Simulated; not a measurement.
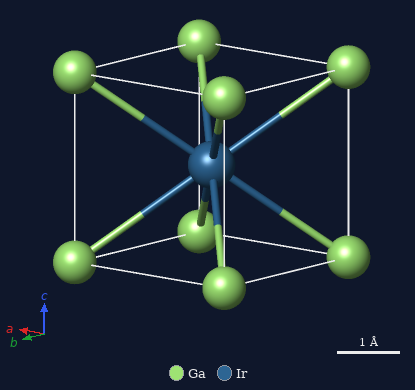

Ball-and-stick drawing of the structure, looking from a general direction. The box is the conventional unit cell; atoms on or close to its faces, edges and corners are drawn wherever they repeat.

Determine the stoichiometry.

GaIr. The cell holds 1 Ga, 1 Ir, counting shared atoms by their share.

Identify the Bravais lattice.

Primitive cubic.

What space-group symmetry does the structure have?

Pm-3m (No. 221), with Ga on 1a and Ir on 1b.

To which structure type does it belong?

Caesium chloride (CsCl, B2) type.

Give the coordination environment of Ir.

Each Ir has eight Ga in a cubic arrangement at about 2.7 Å.

What is the topology of the bonding, in broad terms?

The bonds build a three-dimensional framework.

It goes back to a structure based on an entry of the Crystallography Open Database. The cell was then strained or its atoms displaced on purpose. It was run through an electronic-structure code as a DFT input.

At this level of theory the cell isn't at rest (stretched, at -16 GPa), so its distances can differ from those at equilibrium, the more so the softer the solid.

Timing: the PBE single point behind this (2 atoms in its input) needed 5.3 s of wall time on one thread (processor not recorded). The program was a development build.
